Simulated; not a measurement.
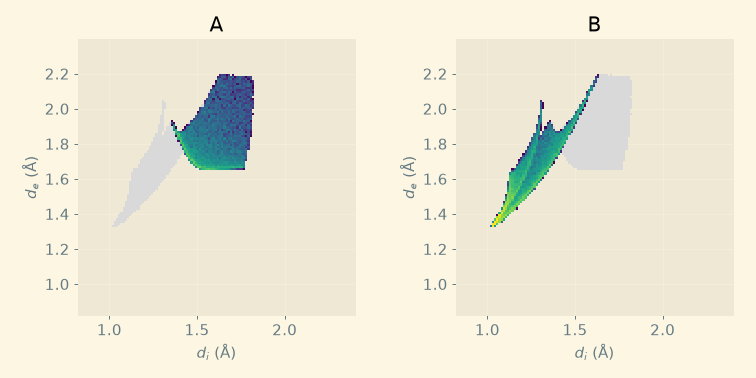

Fingerprint plots of the Hirshfeld surface computed for one Si2 unit (covalently bonded non-metal atoms) in YSi₂Os₂ (I4/mmm), each panel colouring one kind of contact over the whole plot in grey. The kinds are Si···Os, Si···Y, in shuffled order.

The surface is where the fragment's share of the procrystal density (the sum of the densities of spherically averaged neutral Hartree-Fock atoms) equals one half. d_i and d_e are the distances from the surface to the nearest nucleus inside and outside. From Rb on the atoms have core potentials, so only their outer electrons count.

The cell is taken from the geometry relaxed (final pressure about 6.9 GPa) with the program, DFT, PAW plane waves, pbe+U, spin-orbit.

```cif
data_structure
_symmetry_space_group_name_H-M 'P 1'
_symmetry_Int_Tables_number 1
_cell_length_a 4.1127
_cell_length_b 4.1127
_cell_length_c 9.6376
_cell_angle_alpha 90.000
_cell_angle_beta 90.000
_cell_angle_gamma 90.000
_cell_volume 163.01
loop_
_atom_site_label
_atom_site_type_symbol
_atom_site_fract_x
_atom_site_fract_y
_atom_site_fract_z
_atom_site_occupancy
Y1 Y 0.00000 0.00000 0.00000 1
Os1 Os 0.50000 0.00000 0.75000 1
Os2 Os 0.00000 0.50000 0.75000 1
Si1 Si 0.50000 0.50000 0.86990 1
Si2 Si 0.00000 0.00000 0.63010 1
Y2 Y 0.50000 0.50000 0.50000 1
Os3 Os 0.00000 0.50000 0.25000 1
Os4 Os 0.50000 0.00000 0.25000 1
Si3 Si 0.00000 0.00000 0.36990 1
Si4 Si 0.50000 0.50000 0.13010 1
```

Which panel shows which contact, and what share of the surface does each take?

A: Si···Y, 33 % of the area, smallest d_i + d_e about 3.2 Å. B: Si···Os, 67 % of the area, smallest d_i + d_e about 2.4 Å.

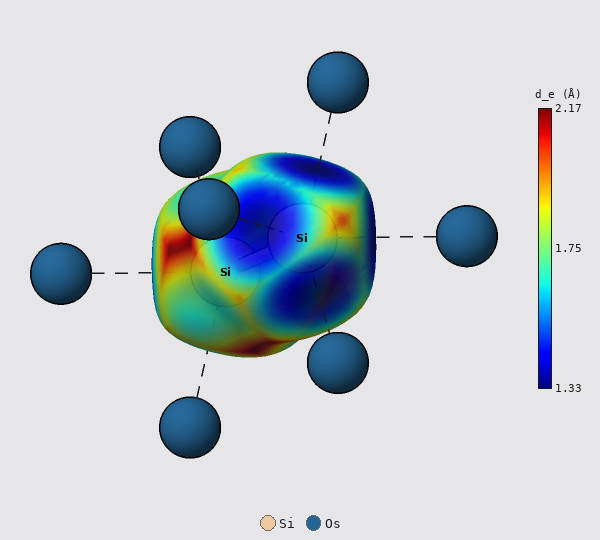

Hirshfeld surface computed for one Si2 unit (covalently bonded non-metal atoms) in YSi2Os2 (I4/mmm), coloured by d_e. Dashed lines lead to the closest neighbours outside.

Cost: the run behind this (5 atoms in its input) took 98 s (wall time) on 2 threads of Arm Neoverse V1, with a peak memory of 0.85 GiB. Command: `dft run input.yaml --threads 2 --pin off --max-ram 2560MiB --backend cpu --events-out ev --progress --plain --runs-dir out`. The host was shared, and the program was a development build.
